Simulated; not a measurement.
## A series of single points on W3N4

System: W3N4 (P4mm, 7 atoms in the cell).
Method: DFT PBE, scalar-relativistic, plane waves, PAW, no spin polarisation.

The 8 runs differ only in the geometry, by a shift of atoms along one path in a fixed cell. The shift s is measured from run 5: N4 moves along the Cartesian direction (0.00, 0.00, 1.00), and W1, W2, W3, N5, N6 and N7 with it in fixed proportion. The structure derives from an entry of the Crystallography Open Database.

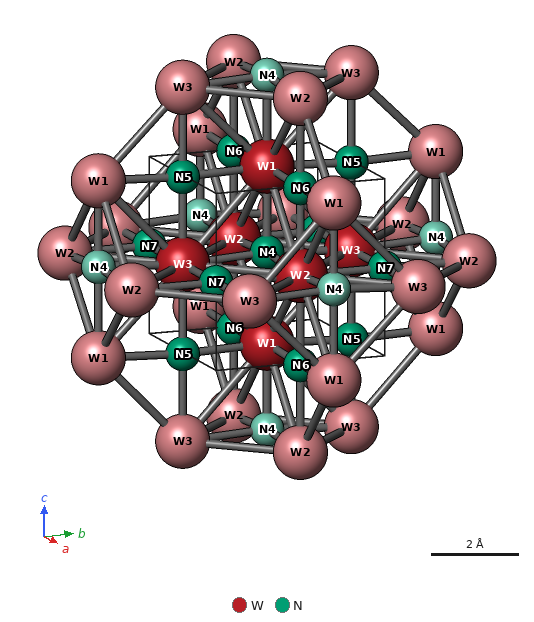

Figure 1. The structure of run 5 (ball-and-stick view of the cell of the calculation, seen slightly off an axis; neighbours outside the cell are drawn fainter; atoms are numbered from 1 in the order of the input). An atom can appear more than once, as a periodic image.

**Input of run 5**
```yaml
crystal:
  lattice:
    - [4.2161367374, 0.0, 0.0]
    - [0.0, 4.2161367374, 0.0]
    - [0.0, 0.0, 4.2161367374]
  atoms:
    - { symbol: W, position: [0.5, 0.5, 0.0084646456] }
    - { symbol: W, position: [0.0, 0.5, 0.4957303035] }
    - { symbol: W, position: [0.5, 0.0, 0.4957303035] }
    - { symbol: "N", position: [0.5, 0.5, 0.5231254359] }
    - { symbol: "N", position: [0.5, 0.0, -0.0097242514] }
    - { symbol: "N", position: [0.0, 0.5, -0.0097242514] }
    - { symbol: "N", position: [0.0, 0.0, 0.4973041158] }
basis:
  ecutwfc: 420
kpoints:
  mp_grid: { grid: [10, 10, 10] }
hamiltonian:
  xc: pbe
scf:
  occupations: { method: gaussian, width: 0.15 }
output:
  forces: true
  stress: true
  eigenvalues: true
```

Command:
```bash
dft run input.yaml --threads 2 --pin off --max-ram 5120MiB --backend cpu --events-out ev --progress --plain --runs-dir out
```

Run 2 differs from it as follows:
```diff
-    - { symbol: W, position: [0.5, 0.5, 0.0084646456] }
-    - { symbol: W, position: [0.0, 0.5, 0.4957303035] }
-    - { symbol: W, position: [0.5, 0.0, 0.4957303035] }
-    - { symbol: "N", position: [0.5, 0.5, 0.5231254359] }
-    - { symbol: "N", position: [0.5, 0.0, -0.0097242514] }
-    - { symbol: "N", position: [0.0, 0.5, -0.0097242514] }
-    - { symbol: "N", position: [0.0, 0.0, 0.4973041158] }
+    - { symbol: W, position: [0.5, 0.5, -0.0112861941] }
+    - { symbol: W, position: [0.0, 0.5, 0.5056929286] }
+    - { symbol: W, position: [0.5, 0.0, 0.5056929286] }
+    - { symbol: "N", position: [0.5, 0.5, 0.4691660854] }
+    - { symbol: "N", position: [0.5, 0.0, 0.0129656685] }
+    - { symbol: "N", position: [0.0, 0.5, 0.0129656685] }
+    - { symbol: "N", position: [0.0, 0.0, 0.5035945122] }
```

**Results, with one run withheld**

| run | shift s of N4 (Å) | free energy per atom, from the lowest run given (meV) | pressure (GPa) | force along the path (eV/Å) |
| --- | --- | --- | --- | --- |
| 1 | −0.3575 | 0.00 | 0.75 | 0.258 |
| 2 | −0.2275 | ? | ? | ? |
| 3 | −0.0650 | 29.91 | −0.18 | 0.704 |
| 4 | −0.0325 | 25.53 | −0.18 | 1.143 |
| 5 | 0.0000 | 19.65 | −0.17 | 1.352 |
| 6 | 0.0650 | 7.49 | 0.00 | 1.140 |
| 7 | 0.0975 | 2.94 | 0.18 | 0.803 |
| 8 | 0.1300 | 0.24 | 0.43 | 0.338 |

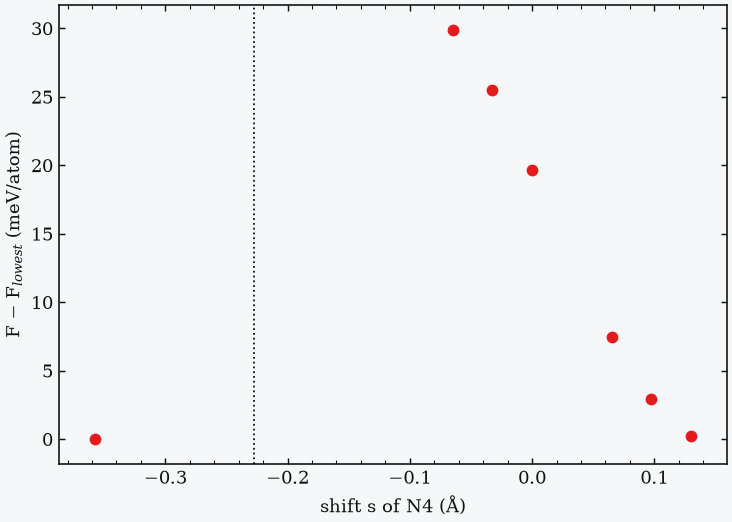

Figure 2. Free energy per atom of the runs given; the dotted line marks run 2.

What should run 2 give?

A cubic polynomial in the coordinate, fitted to the 7 runs given, misses them by at most 0.59 meV per atom. With x = s + 0.0232, it reads F = 23.35 − 179.25 x − 117.35 x² + 1878.2 x³ (meV per atom). At run 2 it gives 39.06 meV per atom, and the run itself gives 13.31. The slope of the fit gives a force −dF/ds of −0.727 eV/Å along the path (summed over the atoms that move), and the printed forces give −1.341 eV/Å. The fit has no minimum inside this range. The fit misses that run by 25.75 meV per atom.

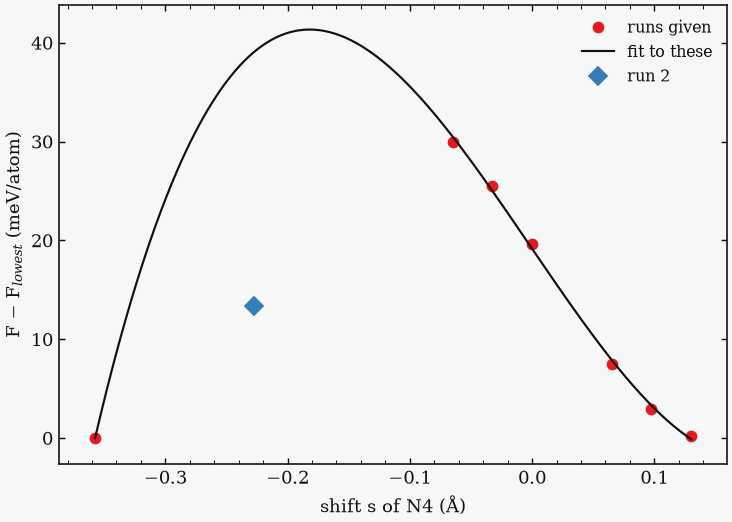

Figure 3. The fit and the withheld run.

**Output, shortened to warnings, some set-up lines, iterations and results (run 2)**
```
Basis set: ecut = 420 eV, 1419 PW (Γ), exchange–correlation on 60×60×60 points (8 copies of the dense FFT grid, shifted against one another)
Symmetry: 8 space group operations
k-points: 126 of 1000 (time reversal used)
Initial density: superposition of atomic densities (neutral atoms: chi_scale 0, normalization atom), corrected by the library's trained network
[...]
SCF iter   1: F=—  HF=-32690.974719 eV  |F-HF|=—  |Δ(HF+E_count)|=         —  Δρ=6.82e-3  dr2=2.00e-2  ethr=1.77e-3  ⟨swp⟩=6.2  Hψ=19741  notcnv=0
SCF iter   2: F=—  HF=-32690.973477 eV  |F-HF|=—  |Δ(HF+E_count)|=   1.24e-3  Δρ=2.58e-3  dr2=5.20e-3  ethr=3.22e-5  ⟨swp⟩=2.2  Hψ=9506  notcnv=0
SCF iter   3: F=—  HF=-32690.972137 eV  |F-HF|=—  |Δ(HF+E_count)|=   1.34e-3  Δρ=1.01e-3  dr2=8.57e-4  ethr=8.38e-6  ⟨swp⟩=2.0  Hψ=6929  notcnv=0
SCF iter   4: F=—  HF=-32690.971987 eV  |F-HF|=—  |Δ(HF+E_count)|=   1.50e-4  Δρ=1.36e-4  dr2=7.23e-6  ethr=1.38e-6  ⟨swp⟩=2.0  Hψ=6798  notcnv=0
SCF iter   5: F=—  HF=-32690.972307 eV  |F-HF|=—  |Δ(HF+E_count)|=   3.20e-4  Δρ=3.33e-5  dr2=5.74e-7  ethr=1.17e-8  ⟨swp⟩=2.1  Hψ=8285  notcnv=0
SCF iter   6: F=-32690.972307 eV  HF=-32690.972307 eV  |F-HF|=4.61e-8  |Δ(HF+E_count)|=   1.22e-7  Δρ=9.81e-6  dr2=8.74e-8  ethr=1.61e-10  ⟨swp⟩=10.7  Hψ=23212  notcnv=0
SCF 1 converged in 6 iterations: F = -32690.972307 eV  dr2 = 8.74e-8
SCF converged after 6 iterations
Free energy (F): -32690.972307 eV
Harris-Foulkes:  -32690.972307 eV  (|F-HF|=4.61e-8)
Internal energy: -32690.946195 eV  (E = F + TS)
E sigma→0 (E₀):  -32690.959251 eV
Entropy (-TS):   -0.026111 eV (-3.730 meV/atom)
Fermi energy:    18.719170 eV
--- Per-component energies (eV) ---
  E_band       = -296.565859
  E_kinetic    = 1877.684816
  E_local      = -2976.660332  (includes V_loc(G=0)·N_el)
  E_nonlocal   = 181.285692
  E_hartree    = 1046.762439
  E_xc         = -1041.153351
  E_vxc        = -1022.069939  (∫ρ·V_xc dr)
  E_paw        = -26195.575251  (= ΣΔE_a)
  E_vpaw       = -450.328945  (= ΣTr[D̂ρ^β])
  E_aug_tail   = 0.000287  (compensation charges beyond the density's cutoff)
  E_ewald      = -5583.290496
  E_smearing   = -0.026111  (= −TS)
  E_closure    = 0.000000  (closes the sum)
  Σ components = -32690.972307   (vs F -32690.972307, Δ=0.00e0)
--- Forces (eV/Å), atoms counted from 1 ---
  atom   1  W     -0.00000000     0.00000000    -2.27735993
  atom   2  W      0.00000000     0.00000000     1.21699944
  atom   3  W      0.00000000     0.00000000     1.21699944
  atom   4  N      0.00000000     0.00000000    -0.10867015
  atom   5  N     -0.00000000     0.00000000    -0.07410948
  atom   6  N     -0.00000000     0.00000000    -0.07410948
  atom   7  N     -0.00000000     0.00000000     0.10021919
  max |Σ_I F_I| component: 3.10e-5 eV/Å
--- Stress (GPa, compression-positive) ---
       -2.805845       0.000000       0.000000
        0.000000      -2.805845       0.000000
        0.000000       0.000000       5.279366
  P = ⅓ Tr σ = -0.1108 GPa (-1.108 kbar)
```

Notes: Spin–orbit coupling is left out, which matters for W.

Timing: 8 timed runs behind this (PBE single point; inputs of 7 atoms) needed 24 to 27 s of wall time each (median 25 s), on 2 threads of Intel Xeon at 2.5 GHz (Skylake/Cascade Lake). The hosts were shared with other jobs. The program was a development build.
